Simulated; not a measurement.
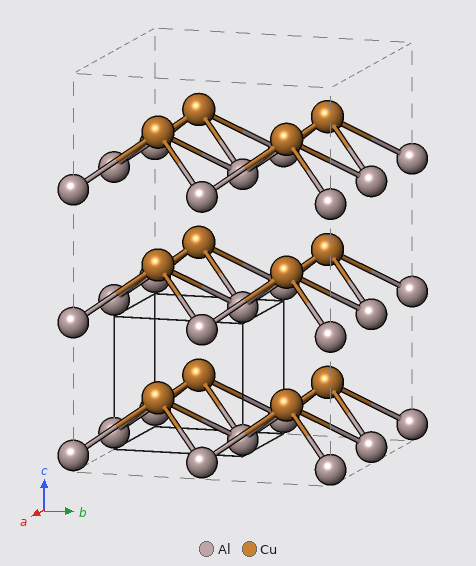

Crystal structure, ball-and-stick style, seen slightly off an axis. The picture spans 2×2×3 cells, one simulation cell being drawn with solid lines.

The calculation's input:
```yaml
crystal:
  lattice:
    - [2.997509, 0.0, 0.0]
    - [0.0, 2.997509, 0.0]
    - [0.0, 0.0, 2.997509]
  atoms:
    - { symbol: Al, position: [0.0, 0.0, 0.1251038779] }
    - { symbol: Cu, position: [0.5, 0.5, 0.5] }
basis:
  ecutwfc: 420
kpoints:
  mp_grid: { grid: [12, 12, 12] }
hamiltonian:
  xc: pbesol
scf:
  occupations: { method: gaussian, width: 0.1 }
output:
  forces: true
  stress: true
  eigenvalues: true
  populations: true
```
Run as:
```sh
dft run input.yaml --threads 1 --pin off --max-ram 1331MiB --backend cpu --events-out ev --progress --plain --runs-dir out
```

Theory: DFT PBEsol, scalar-relativistic, plane waves, PAW. Numerical settings: a 420 eV plane-wave basis, the zone sampled with 12×12×12 points, Gaussian smearing of 0.1 eV, no spin polarisation.

### Is the electronic structure metallic or gapped?

No gap: in this calculation bands cross the Fermi level.

### Under what pressure is the structure?

The computed pressure is 1.2 GPa (compressed: it would expand). The stress isn't hydrostatic: its largest component is 2.8 GPa in size.

Origin of the cell: a structure listed in the Materials Project. The cell was then strained or its atoms displaced on purpose. It went into a calculation with the program.

At this level of theory the cell isn't at rest (forces up to 1.4 eV/Å), so its distances can differ from those at equilibrium, the more so the softer the solid.

The PBEsol single point behind this (2 atoms in its input) took 15 s (wall time) on one thread (processor not recorded). The program was a development build.
